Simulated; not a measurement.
# GaN: a failed or faulty run and its cure

System: GaN (P6₃mc, 4 atoms in the cell).
Method of the first run: DFT, PBEsol, plane waves, PAW, no spin polarisation.

The structure derives from an entry of the Crystallography Open Database. Some settings of this run were made unusual or wrong on purpose. Text and figures count atoms from 1; the logs count them from 0 in places.

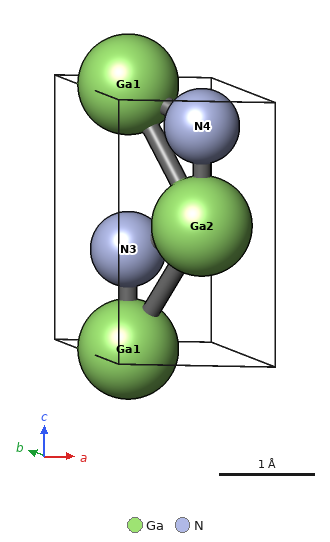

Figure 1. The input geometry (ball-and-stick view of the cell of the calculation, seen slightly off an axis; atoms are numbered from 1 in the order of the input).

**Input file, the first run**
```yaml
crystal:
  lattice:
    - [1.65888513, 0.0, 0.0]
    - [-0.82944256, 1.43663666, 0.0]
    - [0.0, 0.0, 2.82632846]
  atoms:
    - { symbol: Ga, position: [0.3333333333, 0.6666666667, 0.9991941071] }
    - { symbol: Ga, position: [0.6666666667, 0.3333333333, 0.4991941071] }
    - { symbol: "N", position: [0.3333333333, 0.6666666667, 0.3758058929] }
    - { symbol: "N", position: [0.6666666667, 0.3333333333, 0.8758058929] }
basis:
  ecutwfc: 420
kpoints:
  mp_grid: { grid: [12, 12, 6] }
hamiltonian:
  xc: pbesol
scf:
  occupations: { method: gaussian, width: 0.05 }
  max_iter: 50
output:
  forces: true
  eigenvalues: true
  stress: true
```

Launched with:
```bash
dft run input.yaml --threads 2 --pin off --max-ram 5120MiB --backend cpu --events-out ev --progress --plain --runs-dir out
```

Hardware: 2 threads of Intel Xeon @ 2.70GHz, 189 GiB of memory available, shared host.

**Output, shortened to warnings, some set-up lines, iterations and results (the first run)**
```
Basis set: ecut = 420 eV, 135 PW (Γ), exchange–correlation on 24×24×40 points (8 copies of the dense FFT grid, shifted against one another)
Symmetry: 12 space group operations
k-points: 76 of 864 (time reversal used)
Initial density: superposition of atomic densities (neutral atoms: chi_scale 0, normalization atom), corrected by the library's trained network
[...]
SCF iter   1: F=—  HF=-7874.604649 eV  |F-HF|=—  |Δ(HF+E_count)|=         —  Δρ=1.95e0  dr2=9.05e1  ethr=1.77e-3  ⟨swp⟩=22.6  Hψ=20883  notcnv=0
SCF iter   2: F=—  HF=-7851.486525 eV  |F-HF|=—  |Δ(HF+E_count)|=    2.31e1  Δρ=6.22e-1  dr2=7.54e0  ethr=1.77e-3  ⟨swp⟩=13.2  Hψ=13189  notcnv=0  defer=27
SCF iter   3: F=—  HF=-7855.013127 eV  |F-HF|=—  |Δ(HF+E_count)|=    3.53e0  Δρ=2.46e-1  dr2=1.29e0  ethr=1.77e-3  ⟨swp⟩=8.8  Hψ=7102  notcnv=0  defer=33
SCF iter   4: F=—  HF=-7855.050592 eV  |F-HF|=—  |Δ(HF+E_count)|=   3.75e-2  Δρ=1.97e-2  dr2=9.99e-3  ethr=1.77e-3  ⟨swp⟩=6.0  Hψ=5847  notcnv=0  defer=28
SCF iter   5: F=—  HF=-7855.051895 eV  |F-HF|=—  |Δ(HF+E_count)|=   1.30e-3  Δρ=4.32e-3  dr2=3.27e-4  ethr=2.77e-5  ⟨swp⟩=6.1  Hψ=7498  notcnv=0  defer=20
SCF iter   6: F=—  HF=-7855.052181 eV  |F-HF|=—  |Δ(HF+E_count)|=   2.86e-4  Δρ=6.17e-4  dr2=8.35e-6  ethr=9.08e-7  ⟨swp⟩=5.7  Hψ=6085  notcnv=0  defer=19
SCF iter   7: F=—  HF=-7855.052147 eV  |F-HF|=—  |Δ(HF+E_count)|=   3.34e-5  Δρ=5.45e-5  dr2=4.13e-8  ethr=2.78e-10  ⟨swp⟩=39.3  Hψ=36952  notcnv=0
SCF iter   8: F=-7855.052147 eV  HF=-7855.052147 eV  |F-HF|=6.15e-9  |Δ(HF+E_count)|=   7.03e-9  Δρ=1.21e-5  dr2=3.19e-9  ethr=1.15e-10  ⟨swp⟩=10.7  Hψ=14844  notcnv=0
SCF 1 converged in 8 iterations: F = -7855.052147 eV  dr2 = 3.19e-9
SCF converged after 8 iterations
Free energy (F): -7855.052147 eV
Harris-Foulkes:  -7855.052147 eV  (|F-HF|=6.15e-9)
Internal energy: -7855.051830 eV  (E = F + TS)
E sigma→0 (E₀):  -7855.051988 eV
Entropy (-TS):   -0.000317 eV (-0.079 meV/atom)
Fermi energy:    90.443188 eV
--- Per-component energies (eV) ---
  E_band       = 2070.816214
  E_kinetic    = 850.682385
  E_local      = -230.386538  (includes V_loc(G=0)·N_el)
  E_nonlocal   = 1445.268382
  E_hartree    = 805.273797
  E_xc         = -330.058442
  E_vxc        = -354.903245  (∫ρ·V_xc dr)
  E_paw        = -4391.752614  (= ΣΔE_a)
  E_vpaw       = -1250.392842  (= ΣTr[D̂ρ^β])
  E_aug_tail   = 0.000465  (compensation charges beyond the density's cutoff)
  E_ewald      = -6005.861418
  E_core_change = 1.782153  (= ΣΔE_core)
  E_smearing   = -0.000317  (= −TS)
  E_closure    = -0.000000  (closes the sum)
  Σ components = -7855.052147   (vs F -7855.052147, Δ=0.00e0)
--- Forces (eV/Å), atoms counted from 1 ---
  atom   1  Ga     0.00000000     0.00000000    28.15711347
  atom   2  Ga    -0.00000000    -0.00000000    28.15711347
  atom   3  N      0.00000000     0.00000000   -28.15725298
  atom   4  N     -0.00000000    -0.00000000   -28.15725298
  max |Σ_I F_I| component: 2.79e-4 eV/Å
--- Stress (GPa, compression-positive) ---
    15315.053964      -0.000000       0.000000
       -0.000000   15315.053964       0.000000
       -0.000000       0.000000   14226.722798
  P = ⅓ Tr σ = 14952.2769 GPa (149522.769 kbar)
```

Diagnose this run and give a change of the input that cures it.

Answer. A setting was made wrong on purpose: a lattice far too small (`crystal.lattice`). The atoms are squeezed together and the pressure is enormous. The program still converged; that alone doesn't make its numbers results for the intended system.

A run of the same system that converges differs from this input as follows (lines with − go, lines with + come):
```diff
-    - [1.65888513, 0.0, 0.0]
-    - [-0.82944256, 1.43663666, 0.0]
-    - [0.0, 0.0, 2.82632846]
+    - [3.0871011326, 0.0, 0.0]
+    - [-1.5435505663, 2.6735080048, 0.0]
+    - [0.0, 0.0, 5.0298632971]
-  max_iter: 50
```

**Output, shortened to warnings, some set-up lines, iterations and results (the second run)**
```
Basis set: ecut = 420 eV, 785 PW (Γ), exchange–correlation on 48×48×72 points (8 copies of the dense FFT grid, shifted against one another)
Symmetry: 12 space group operations
k-points: 76 of 864 (time reversal used)
Initial density: superposition of atomic densities (neutral atoms: chi_scale 0, normalization atom), corrected by the library's trained network
[...]
SCF iter   1: F=—  HF=-8245.472290 eV  |F-HF|=—  |Δ(HF+E_count)|=         —  Δρ=1.26e-2  dr2=6.15e-2  ethr=1.77e-3  ⟨swp⟩=5.1  Hψ=6794  notcnv=0
SCF iter   2: F=—  HF=-8245.454151 eV  |F-HF|=—  |Δ(HF+E_count)|=   1.81e-2  Δρ=2.21e-3  dr2=2.07e-3  ethr=1.71e-4  ⟨swp⟩=2.1  Hψ=2944  notcnv=0
SCF iter   3: F=—  HF=-8245.453783 eV  |F-HF|=—  |Δ(HF+E_count)|=   3.69e-4  Δρ=8.72e-4  dr2=2.06e-4  ethr=5.76e-6  ⟨swp⟩=2.0  Hψ=2105  notcnv=0
SCF iter   4: F=—  HF=-8245.453784 eV  |F-HF|=—  |Δ(HF+E_count)|=   1.65e-6  Δρ=1.19e-4  dr2=4.86e-6  ethr=5.73e-7  ⟨swp⟩=2.0  Hψ=3040  notcnv=0
SCF iter   5: F=—  HF=-8245.453778 eV  |F-HF|=—  |Δ(HF+E_count)|=   6.13e-6  Δρ=4.72e-5  dr2=7.76e-7  ethr=1.35e-8  ⟨swp⟩=2.0  Hψ=3040  notcnv=0
SCF iter   6: F=-8245.453778 eV  HF=-8245.453778 eV  |F-HF|=3.93e-8  |Δ(HF+E_count)|=   5.11e-7  Δρ=1.88e-5  dr2=7.87e-8  ethr=2.78e-10  ⟨swp⟩=3.0  Hψ=7514  notcnv=0
SCF 1 converged in 6 iterations: F = -8245.453778 eV  dr2 = 7.87e-8
SCF converged after 6 iterations
Free energy (F): -8245.453778 eV
Harris-Foulkes:  -8245.453778 eV  (|F-HF|=3.93e-8)
Internal energy: -8245.453778 eV  (E = F + TS)
E sigma→0 (E₀):  -8245.453778 eV
Fermi energy:    12.332109 eV
--- Per-component energies (eV) ---
  E_band       = 32.910883
  E_kinetic    = 501.686987
  E_local      = -3752.453746  (includes V_loc(G=0)·N_el)
  E_nonlocal   = 951.766169
  E_hartree    = 1738.163770
  E_xc         = -258.516853
  E_vxc        = -271.785323  (∫ρ·V_xc dr)
  E_paw        = -4151.427465  (= ΣΔE_a)
  E_vpaw       = -872.617155  (= ΣTr[D̂ρ^β])
  E_aug_tail   = -0.000172  (compensation charges beyond the density's cutoff)
  E_ewald      = -3276.454621
  E_core_change = 1.782153  (= ΣΔE_core)
  E_smearing   = -0.000000  (= −TS)
  E_closure    = -0.000000  (closes the sum)
  Σ components = -8245.453778   (vs F -8245.453778, Δ=0.00e0)
--- Forces (eV/Å), atoms counted from 1 ---
  atom   1  Ga    -0.00000000    -0.00000000     0.02130397
  atom   2  Ga    -0.00000000     0.00000000     0.02130397
  atom   3  N     -0.00000000    -0.00000000    -0.02129993
  atom   4  N     -0.00000000     0.00000000    -0.02129993
  max |Σ_I F_I| component: 8.07e-6 eV/Å
--- Stress (GPa, compression-positive) ---
       21.071054      -0.000000       0.000000
       -0.000000      21.071054       0.000000
        0.000000       0.000000      20.965486
  P = ⅓ Tr σ = 21.0359 GPa (210.359 kbar)
```

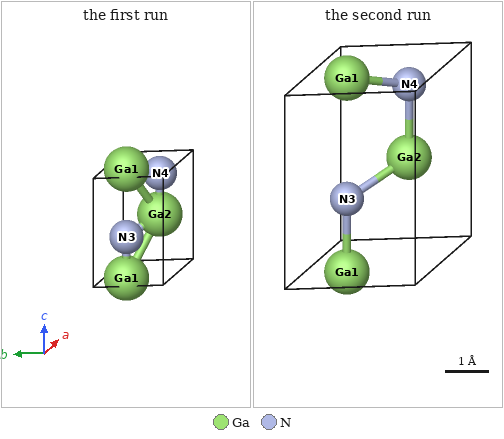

Figure 2. The two input geometries at one scale (ball-and-stick view of the cell of the calculation, seen at an oblique angle). No atom moves by more than 0.005 Å relative to the cell. Cell: a = b 1.659 → 3.087 Å (+86.1 %), c 2.826 → 5.030 Å (+78.0 %). Volume +516.3 %. Among the contacts that change: Ga1–Ga1 1.659 → 3.087 Å, Ga1–Ga2 1.707 → 3.082 Å, Ga1–N4 1.019 → 1.887 Å, Ga1–N3 1.064 → 1.894 Å.

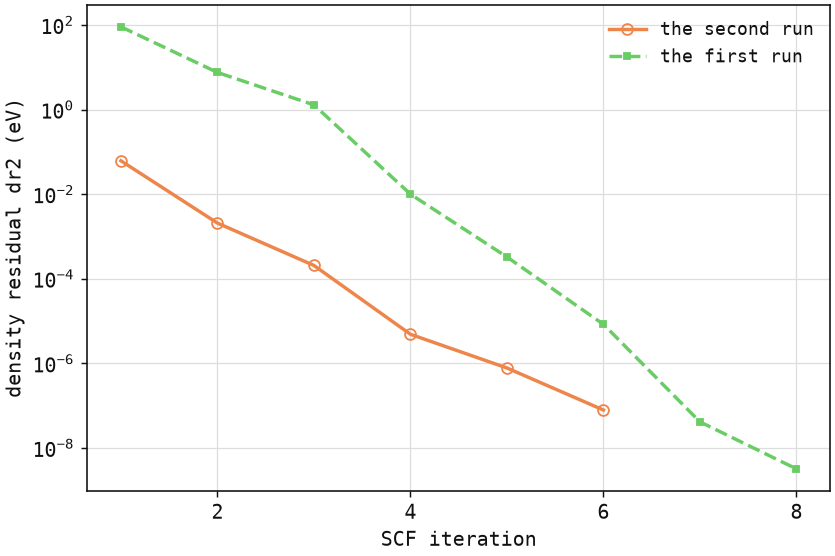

Figure 3. Convergence of the two runs: density residual dr2 against the SCF iteration. The second run takes 6 iterations in all, and the first run takes 8.

**The two runs side by side**

| quantity | the first run | the second run |
| --- | --- | --- |
| outcome | converged | converged |
| free energy per atom (eV) | −1963.7630 | −2061.3634 |
| gap on the mesh (eV) | 0.00 | 2.48 |
| pressure (GPa) | 14952.28 | 21.04 |
| volume per atom (Å³) | 1.68 | 10.38 |
| largest force (eV/Å) | 28.157 | 0.021 |
| SCF iterations | 8 | 6 |
| irreducible k-points | 76 | 76 |
| plane waves at Γ | 135 | 785 |
| wall time (shared host) | 5.1 s | 4.6 s |

With the same functional and potentials, the second run lies 97600.4 meV per atom lower. A gap of 2.48 eV opens on the mesh, where the first run has none. The pressure goes from 14952.28 to 21.04 GPa. The largest force goes from 28.157 to 0.021 eV/Å. The volume per atom goes from 1.68 to 10.38 Å³. The SCF takes 6 iterations against 8. The plane waves at Γ go from 135 to 785.

Notes on the second run: The cell is under a pressure of 21 GPa at this level, so it is not at its volume of zero pressure.
